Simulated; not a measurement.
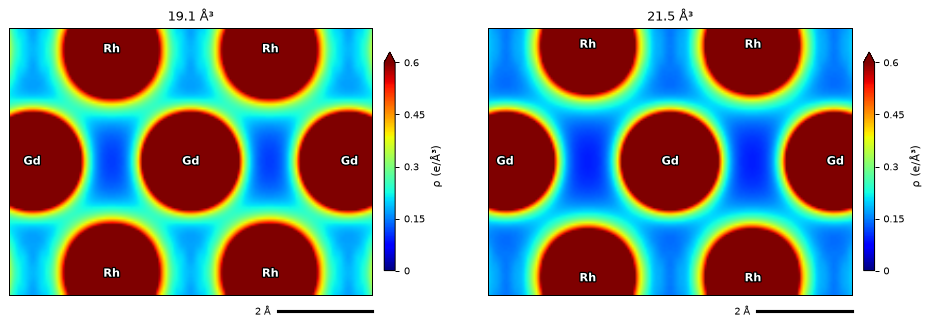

GdRh. The valence charge density (pseudo) of cells scaled evenly to different volumes (given per atom above each panel), on the (011) plane of each (indices in the axes of the cell below), at one length scale and on one colour scale.

Spin-polarised.

These are results of DFT, PBE, PAW with the program's default frozen-core files, scalar-relativistic, not measurements.

The density is the valence pseudo-density of a PAW calculation; it isn't the true density close to the nuclei.

The largest cell:

```cif
data_structure
_symmetry_space_group_name_H-M 'P 1'
_symmetry_Int_Tables_number 1
_cell_length_a 3.5024
_cell_length_b 3.5024
_cell_length_c 3.5024
_cell_angle_alpha 90.000
_cell_angle_beta 90.000
_cell_angle_gamma 90.000
_cell_volume 42.96
loop_
_atom_site_label
_atom_site_type_symbol
_atom_site_fract_x
_atom_site_fract_y
_atom_site_fract_z
_atom_site_occupancy
Gd1 Gd 0.00000 0.00000 0.00000 1
Rh1 Rh 0.50000 0.50000 0.50000 1
```

| volume (Å³/atom) | Gd–Rh contact in the plane (Å) | ρ at its midpoint (e/Å³) | pressure (GPa) | largest moment (μB) | 
| --- | --- | --- | --- | --- |
| 19.06 | 2.915 | 0.251 | 10.6 | 6.95 | 
| 20.27 | 2.975 | ? | ? | ? | 
| 21.48 | 3.033 | 0.206 | −3.2 | 6.98 | 

Estimate the missing row, and compare with the calculation.

Over the known rows ln ρ falls by 1.67 per Å of Gd–Rh distance (the line through the two), which gives 0.227 e/Å³ at 2.975 Å; the calculation gives 0.227 e/Å³. For the pressure, a straight line in volume between the neighbouring rows gives 3.7 GPa; the calculation gives 2.7, lower because pressure rises ever faster on compression. For the largest moment, a straight line in volume between the neighbouring rows gives 6.96 μB; the calculation gives 6.96.

Cost: 3 timed runs behind this (inputs of 2 atoms) needed 17 to 28 s of wall time each, on one thread of Arm Neoverse V1. Launch command: `dft run input.yaml --threads 1 --pin off --max-ram 3072MiB --backend cpu --events-out ev --progress --plain --runs-dir out`. The hosts were shared, so the times are rough. The program was a development build.
